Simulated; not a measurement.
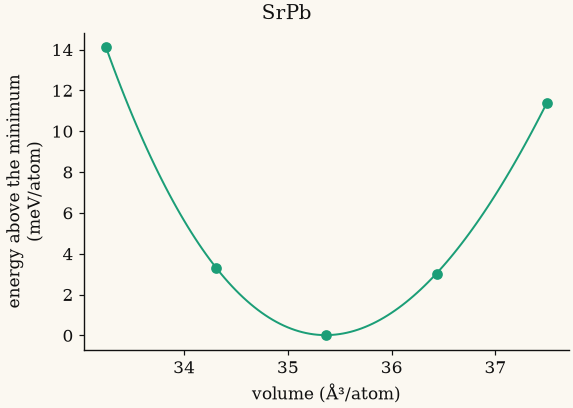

The plot gives the computed energy above the minimum against volume for SrPb, space group Cmcm (No. 63).

Starting cell:
```xyz
4
Lattice="2.5164 -6.0981 0.0000 2.5164 6.0981 0.0000 0.0000 0.0000 4.6102" Properties=species:S:1:pos:R:3 pbc="T T T"
Sr    2.5164   -4.4632    3.4576
Sr    2.5164    4.4632    1.1525
Pb    2.5164   -1.0306    3.4576
Pb    2.5164    1.0306    1.1525
```

Computed with an electronic-structure code: third-order Birch-Murnaghan fit to density functional energies at scaled volumes of the given relaxed cell, shape and atoms relaxed at each volume (as far as symmetry leaves them free); energies count from the fitted minimum; plane waves with PAW datasets, Γ-centred k mesh. Level: PBEsol, no spin polarisation.

```tsv
setting	value
wave cutoff	420 eV
k mesh	10×10×10
occupations	Gaussian
smearing width	0.1 eV
```

From this curve and the settings, what does the calculation give for the pressure at the same points?

The pressure falls from 2.26 GPa at volume 33.249 Å³/atom to −1.61 GPa at 37.494 Å³/atom, and changes sign near 35.4 Å³/atom.

| volume (Å³/atom) | pressure (GPa) |
| --- | --- |
| 33.249 | 2.26 |
| 34.310 | 1.03 |
| 35.371 | 0.00 |
| 36.433 | −0.88 |
| 37.494 | −1.61 |

Wall time of the runs with 4 atoms in the input, where recorded: PBEsol cell relaxation, 5.7 min; PBEsol fixed-volume relaxation (4 runs), 5.4 to 7 min each. They ran on one thread of various AMD EPYC, Arm Neoverse and Intel Xeon processors. Each time covers all that its run computed. The hosts were shared with other jobs. The program was a development build.
